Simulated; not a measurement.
# Run report: SnO, geometry relaxation

System: SnO (2 atoms in the cell).
Method: DFT PBEsol, scalar-relativistic, plane waves, PAW, no spin polarisation.

The structure was made by swapping elements on the sites of another compound; it need not be a known phase. It belongs to a series of runs on one base structure; here: Se -> O on all its sites, cell and atoms relaxed. Figures and captions count atoms from 1; the log counts them from 0 in places.

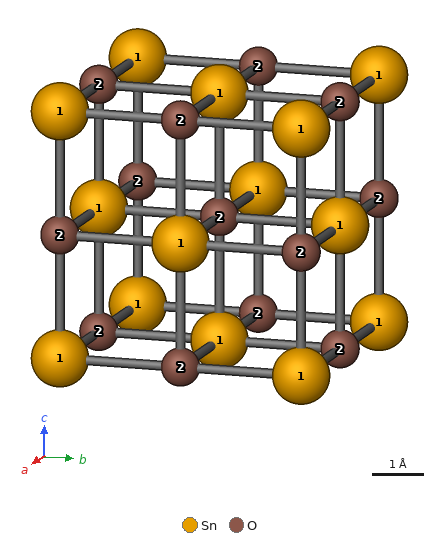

**Figure 1.** The structure as given in the input (ball-and-stick view of the cell 4 times as large as that of the calculation, set on its symmetry axes, seen slightly off an axis; atoms are numbered from 1 in the order of the input).

**Input file**
```yaml
crystal:
  lattice:
    - [0.0, 2.5197648568, 2.5197648568]
    - [2.5197648568, 0.0, 2.5197648568]
    - [2.5197648568, 2.5197648568, 0.0]
  atoms:
    - { symbol: Sn, position: [0.0, 0.0, 0.0] }
    - { symbol: O, position: [0.5, 0.5, 0.5] }
basis:
  ecutwfc: 420
kpoints:
  mp_grid: { grid: [12, 12, 12] }
hamiltonian:
  xc: pbesol
scf:
  occupations: { method: gaussian, width: 0.02 }
output:
  forces: true
  stress: true
  eigenvalues: true
relax:
  adjacent_minimum: "off"
  f_tol: 0.01
  max_steps: 60
  cell: { stress_tol: 0.1 }
```

Machine: 1 thread of Intel Xeon @ 2.70GHz, 189 GiB of memory available, shared host.

Launch command:
```bash
dft run input.yaml --threads 1 --pin off --max-ram 2560MiB --backend cpu --events-out ev --progress --plain --runs-dir out
```

**Output**
```
Engine: dft, x86_64-unknown-linux-gnu
Pseudopotentials: kind: paw
Pseudopotential: Sn, paw, valence charge 14, recommended cutoff 420 eV (normal), Sn.paw
Pseudopotential: O, paw, valence charge 6, recommended cutoff 420 eV (normal), O.paw
Functional definition: PBEsol
  exchange = pbesol_x
  correlation = pbesol_c
Crystal: 2 atoms, lattice volume = 31.997 Å³
Basis set: ecut = 420 eV, 609 PW (Γ), exchange–correlation on 48×48×48 points (8 copies of the dense FFT grid, shifted against one another)
Bands: 14, of which v1, the nominal top of the filled ones, is band 10 counted from 1 (9 counted from 0)
Symmetry: 48 space group operations
Space group: Fm-3m (ITA 225), of the structure as read, at distance tolerance 3.2e-5 Å
k-points: 72 of 1728
Non-local potential: Sn, projectors of the file, l = 0: 2, l = 1: 2, l = 2: 2, l = 3: 2
Non-local potential: O, projectors of the file, l = 0: 2, l = 1: 2, l = 2: 1
PAW form: soft (Blöchl's): semilocal exchange-correlation on the pseudo side does not see the compensation charge
PAW frozen core: Sn, regenerated for the run's functional, and the local potential with it (the file was generated under x = pbe(κ = 0.804, μ = 0.2195149727645171), c = pbe(β = 0.06672455060314922))
PAW frozen core: O, regenerated for the run's functional, and the local potential with it (the file was generated under x = pbe(κ = 0.804, μ = 0.2195149727645171), c = pbe(β = 0.06672455060314922))
PAW one-centre angular grid: Sn, 590 points (default); XC on 64 Gauss nodes
PAW one-centre angular grid: O, 110 points (default); XC on 64 Gauss nodes
Initial density: superposition of atomic densities (neutral atoms: chi_scale 0, normalization atom), corrected by the library's trained network
Initial wavefunctions: pseudopotential atomic-orbital guess
Functional: x = pbesol(κ = 0.804, μ = 0.12345679012345678), c = pbesol(β = 0.046)
SCF iter   1: F=—  HF=-6509.833318 eV  |F-HF|=—  |Δ(HF+E_count)|=         —  Δρ=2.15e-2  dr2=1.43e-1  ethr=1.77e-3  ⟨swp⟩=6.0  Hψ=5310  notcnv=0
preconditioner: auto → none  [insulator: Δε(μ)=0.091 eV  Ē_g=19.424 eV  σ=0.020 eV  W_gap=1.00  n_scr=14 (ndim 8)  ℏωp=29.4 eV  f_vac=0.000  D(μ)=0.01/eV (n_scr^D=0)  ε∞_Penn≈3.3]
SCF iter   2: F=—  HF=-6509.806143 eV  |F-HF|=—  |Δ(HF+E_count)|=   2.72e-2  Δρ=7.37e-3  dr2=2.07e-2  ethr=7.16e-4  ⟨swp⟩=2.0  Hψ=1854  notcnv=0
SCF iter   3: F=—  HF=-6509.802252 eV  |F-HF|=—  |Δ(HF+E_count)|=   3.89e-3  Δρ=1.04e-3  dr2=3.54e-4  ethr=1.04e-4  ⟨swp⟩=2.0  Hψ=1425  notcnv=0
SCF iter   4: F=—  HF=-6509.802205 eV  |F-HF|=—  |Δ(HF+E_count)|=   4.73e-5  Δρ=2.70e-4  dr2=2.82e-5  ethr=1.77e-6  ⟨swp⟩=2.0  Hψ=1158  notcnv=0
SCF iter   5: F=—  HF=-6509.802207 eV  |F-HF|=—  |Δ(HF+E_count)|=   1.89e-6  Δρ=4.32e-5  dr2=2.72e-7  ethr=1.41e-7  ⟨swp⟩=2.8  Hψ=1692  notcnv=0
SCF iter   6: F=-6509.802207 eV  HF=-6509.802207 eV  |F-HF|=1.71e-8  |Δ(HF+E_count)|=   1.84e-7  Δρ=8.75e-6  dr2=2.53e-8  ethr=5.00e-10  ⟨swp⟩=5.8  Hψ=4398  notcnv=0
SCF 1 converged in 6 iterations: F = -6509.802207 eV  dr2 = 2.53e-8
  greatest PAW one-centre occupation: 0.994 electrons in one spin orbital (limit 2), on the Sn atom at site 0 (counted from 0), in its partial waves of l = 2
relax step   1: F+E_penalty+E_count = -6509.80220682 eV  Δ(F+E_penalty+E_count) = +0.000e0 eV  max|allowed force component| = 1.210e-29 eV/Å  Δτ_max = 0.0000 Å  P = +0.079 GPa  Ω = 31.997 Å³  (6 SCF iters, dr2 threshold 1.00e-7 eV, accepted)
Initial density: handed on by an earlier stage of this run
Initial wavefunctions: pseudopotential atomic-orbital guess (no wavefunctions were taken with the density)
iter 1 solved again at ethr=6.80e-8 eV; its pass at ethr=3.10e-3 eV (dr2=1.36e-5 eV) is discarded
SCF iter   1: F=—  HF=-6509.802204 eV  |F-HF|=—  |Δ(HF+E_count)|=         —  Δρ=8.29e-6  dr2=2.23e-8  ethr=6.80e-8  ⟨swp⟩=3.0  Hψ=8033  notcnv=0
preconditioner: auto → Kerker (q_TF=auto, 2.523 Å⁻¹)  [metal: Δε(μ)=0.018 eV  Ē_g=19.508 eV  σ=0.020 eV  W_gap=0.47  n_scr=14 (ndim 8)  ℏωp=29.4 eV  f_vac=0.000  D(μ)=1.28/eV (n_scr^D=14)]
SCF iter   2: F=—  HF=-6509.802207 eV  |F-HF|=—  |Δ(HF+E_count)|=   2.96e-6  Δρ=5.32e-6  dr2=9.77e-9  ethr=1.12e-10  ⟨swp⟩=2.2  Hψ=1680  notcnv=0
SCF iter   3: F=—  HF=-6509.802207 eV  |F-HF|=—  |Δ(HF+E_count)|=  3.05e-10  Δρ=1.03e-6  dr2=2.94e-10  ethr=4.89e-11  ⟨swp⟩=2.7  Hψ=1761  notcnv=0
iter 4 did not close the SCF: its close was put off for the readings that it lacked (scf_convergence_deferred on its scf_iter line)
SCF iter   4: F=-6509.802207 eV  HF=-6509.802207 eV  |F-HF|=1.82e-11  |Δ(HF+E_count)|=  6.73e-11  Δρ=4.02e-7  dr2=6.85e-11  ethr=1.47e-12  ⟨swp⟩=1.1  Hψ=1043  notcnv=0
iter 5 did not close the SCF: its close was put off for the readings that it lacked (scf_convergence_deferred on its scf_iter line)
SCF iter   5: F=-6509.802207 eV  HF=-6509.802207 eV  |F-HF|=1.82e-12  |Δ(HF+E_count)|=  1.82e-12  Δρ=5.87e-8  dr2=7.90e-13  ethr=1.00e-12  ⟨swp⟩=1.0  Hψ=1008  notcnv=0
SCF iter   6: F=-6509.802207 eV  HF=-6509.802207 eV  |F-HF|=1.82e-12  |Δ(HF+E_count)|=  3.64e-12  Δρ=1.23e-8  dr2=3.36e-14  ethr=1.00e-12  ⟨swp⟩=2.0  Hψ=3008  notcnv=0
SCF 2 converged in 6 iterations: F = -6509.802207 eV  dr2 = 3.36e-14
relax step   2: F+E_penalty+E_count = -6509.80220684 eV  Δ(F+E_penalty+E_count) = -1.401e-8 eV  max|allowed force component| = 6.870e-30 eV/Å  Δτ_max = 0.0000 Å  P = +0.079 GPa  Ω = 31.997 Å³  stress off target by 7.86e-2 GPa  SCF on the basis re-selected at this cell (its energy is not comparable with the rows above)  (6 SCF iters)
```

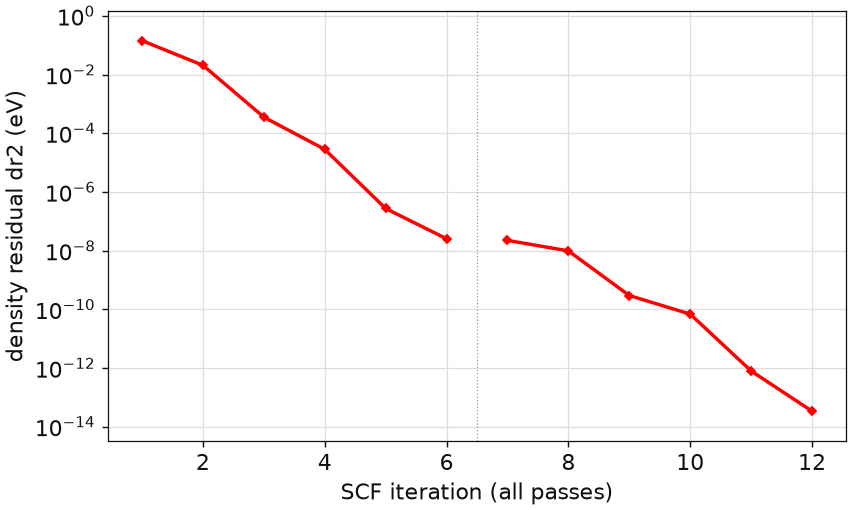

**Figure 2.** Convergence of the self-consistent field: density residual dr2 against the SCF iteration. The dotted lines part the SCF passes of the relaxation: geometry steps, rejected trials and re-solves on a re-selected basis. The passes take 6 and 6 iterations.

```
basis re-selected at this cell: Δ(F+E_penalty+E_count) = -1.401e-8 eV, ΔP = -0.000 GPa vs the last step (what re-selecting the basis moved, of the pressure what is left beyond the Pulay correction that the steps carried, after the strain that the cell walked since its last selection, with what the two solves' SCF thresholds leave and, on support functions, any second-order correction that the steps lacked; it is no measure of the basis error at this ecutwfc). This SCF's stress stands 7.86e-2 GPa from its target on what of the cell is left free (relax.cell.stress_tol is 1.00e-1 GPa) and its largest allowed force component is 6.87e-30 eV/Å (relax.f_tol is 1.00e-2 eV/Å): within both
SCF converged after 6 iterations
Free energy (F): -6509.802207 eV
Harris-Foulkes:  -6509.802207 eV  (|F-HF|=1.82e-12)
Internal energy: -6509.801950 eV  (E = F + TS)
E sigma→0 (E₀):  -6509.802079 eV
Entropy (-TS):   -0.000257 eV (-0.128 meV/atom)
Fermi energy:    11.199796 eV
--- Per-component energies (eV) ---
  E_band       = -63.932583
  E_kinetic    = 358.714553
  E_local      = -1012.216804  (includes V_loc(G=0)·N_el)
  E_nonlocal   = 17.022669
  E_hartree    = 573.362439
  E_xc         = -453.409196
  E_vxc        = -191.639915  (∫ρ·V_xc dr)
  E_paw        = -4212.385508  (= ΣΔE_a)
  E_vpaw       = -382.540267  (= ΣTr[D̂ρ^β])
  E_aug_tail   = 0.002305  (compensation charges beyond the density's cutoff)
  E_ewald      = -1781.212536
  E_core_change = 0.320128  (= ΣΔE_core)
  E_smearing   = -0.000257  (= −TS)
  E_closure    = -0.000000  (closes the sum)
  Σ components = -6509.802207   (vs F -6509.802207, Δ=0.00e0)
--- Forces (eV/Å), atoms counted from 1 ---
  atom   1  Sn    -0.00000000     0.00000000     0.00000000
  atom   2  O      0.00000000    -0.00000000    -0.00000000
  max |Σ_I F_I| component: 9.40e-30 eV/Å
--- Stress (GPa, compression-positive) ---
        0.078591       0.000000       0.000000
        0.000000       0.078591       0.000000
        0.000000      -0.000000       0.078591
  P = ⅓ Tr σ = 0.0786 GPa (0.786 kbar)
--- Band table (eV; the first three rows and the last of 72) ---
  k-point 0: bands = ["-10.3677", "-10.3677", "-10.3677", "-10.3011", "-10.3011", "-7.7415", "4.3287", "7.6274", "7.6274", "7.6274", "18.9400", "18.9400", "18.9400", "21.0834"]
  k-point 1: bands = ["-10.3673", "-10.3642", "-10.3642", "-10.3023", "-10.3023", "-7.6998", "4.1458", "7.6388", "7.6388", "7.8371", "17.8453", "18.5045", "18.5045", "20.3644"]
  k-point 2: bands = ["-10.3666", "-10.3569", "-10.3569", "-10.3034", "-10.3034", "-7.5827", "3.7201", "7.6721", "7.6721", "8.3395", "16.0466", "17.6376", "17.6376", "20.1550"]
  k-point 71: bands = ["-10.5154", "-10.3416", "-10.3416", "-10.2940", "-10.2598", "-6.5750", "4.5762", "5.3307", "5.3307", "10.0106", "14.2772", "14.6404", "14.6404", "22.3520"]
--- Relaxed structure (1 steps of the walk, 1 accepted, 1 SCFs on fresh bases) ---
  F+E_penalty+E_count = -6509.80220684 eV   max|allowed force component| = 6.870e-30 eV/Å   (the final SCF, on the basis selected at the relaxed cell)
  cell:  # Å, volume = 31.9971 Å³
    - [0.0, 2.5197648568, 2.5197648568]
    - [2.5197648568, 0.0, 2.5197648568]
    - [2.5197648568, 2.5197648568, 0.0]
  atoms:
    - { symbol: Sn, position: [0.0, 0.0, 0.0] }
    - { symbol: O, position: [0.5, 0.5, 0.5] }
```

**Trajectory as extended XYZ (Å, eV, eV/Å), 2 frames, from step=1 to step=2**
```
2
Lattice="0.0000 2.5198 2.5198 2.5198 0.0000 2.5198 2.5198 2.5198 0.0000" Properties=species:S:1:pos:R:3:forces:R:3 step=1 energy=-6509.80221 pressure_GPa=0.08
Sn    0.0000    0.0000    0.0000    0.0000   0.0000   0.0000
O     2.5198    2.5198    2.5198    0.0000   0.0000   0.0000
2
Lattice="0.0000 2.5198 2.5198 2.5198 0.0000 2.5198 2.5198 2.5198 0.0000" Properties=species:S:1:pos:R:3:forces:R:3 step=2 energy=-6509.80221 pressure_GPa=0.08
Sn    0.0000    0.0000    0.0000    0.0000   0.0000   0.0000
O     2.5198    2.5198    2.5198    0.0000   0.0000   0.0000
```

**Summary**

```tsv
quantity	value
outcome	converged
space group (tolerance 0.01 Å)	Fm-3m (225)
electrons treated	20
free energy	−6509.8022 eV
Fermi energy	11.200 eV
gap on the k-point mesh	0.02 eV
pressure	0.08 GPa
final volume	32.00 Å³
largest force (length of the vector) at the end	under 0.001 eV/Å
final cell	a = 3.563 Å, b = 3.563 Å, c = 3.563 Å, α = 60.00°, β = 60.00°, γ = 60.00°
wall time	5.2 s
peak memory	0.35 GiB
```
